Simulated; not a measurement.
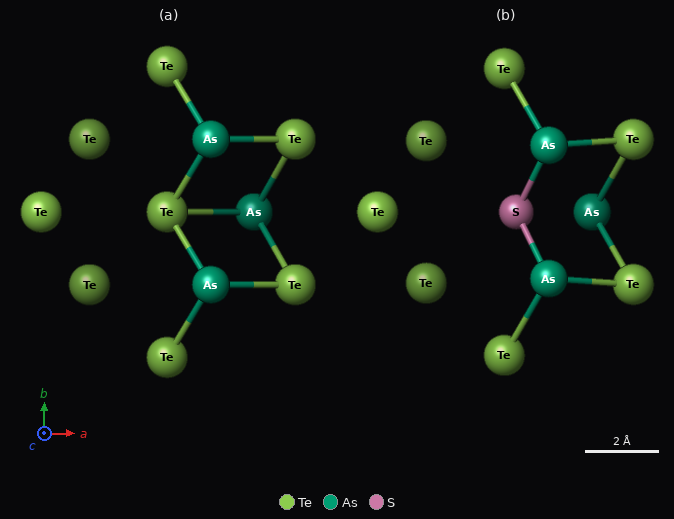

Left: perfect Te₃As₂. Right: the same region with one point defect, after relaxing the atoms in a supercell of 30 sites. A ball-and-stick model of the atoms within 4.6 Å of one point, in a slice 5.0 Å thick across the line of sight, seen along the c axis.

Theory: DFT PBEsol, scalar-relativistic, plane waves, PAW. (plane-wave cutoff 420 eV; k-point mesh 2 × 2 × 2; occupations gaussian; smearing width 0.02 eV; mesh shifted by (0.5, 0.5, 0.5); no spin polarisation) The cell is small and the k-mesh coarse, so the numbers are rough. The axes drawn are those of the host's conventional cell.

What kind of defect was made?

Answer. A tellurium atom is replaced by sulfur.

The charge state of the cell is 0.

What does the relaxation do around it?

Answer. In the host the Te atom has 3 As at 2.76 to 2.92 Å; the S atom ends with 3 As at 2.40 to 2.76 Å. Of the host's atoms, an arsenic atom moves furthest from its site, by 0.17 Å. The S atom itself moves 0.38 Å from where it was put. Relaxing the atoms from the host's sites lowers the energy by 0.52 eV. At a tolerance of 0.02 Å the relaxed supercell has space group Cm.

Wall times with 30 atoms in the input, where recorded: PBEsol single point, 8.1 s on 4 threads of AMD EPYC 9R45 (Zen 5); PBEsol relaxation, 1.7 min on 4 threads of Intel Xeon 6975P-C (Granite Rapids). Each time covers all that its run computed. The machines were shared, and the program was a development build.
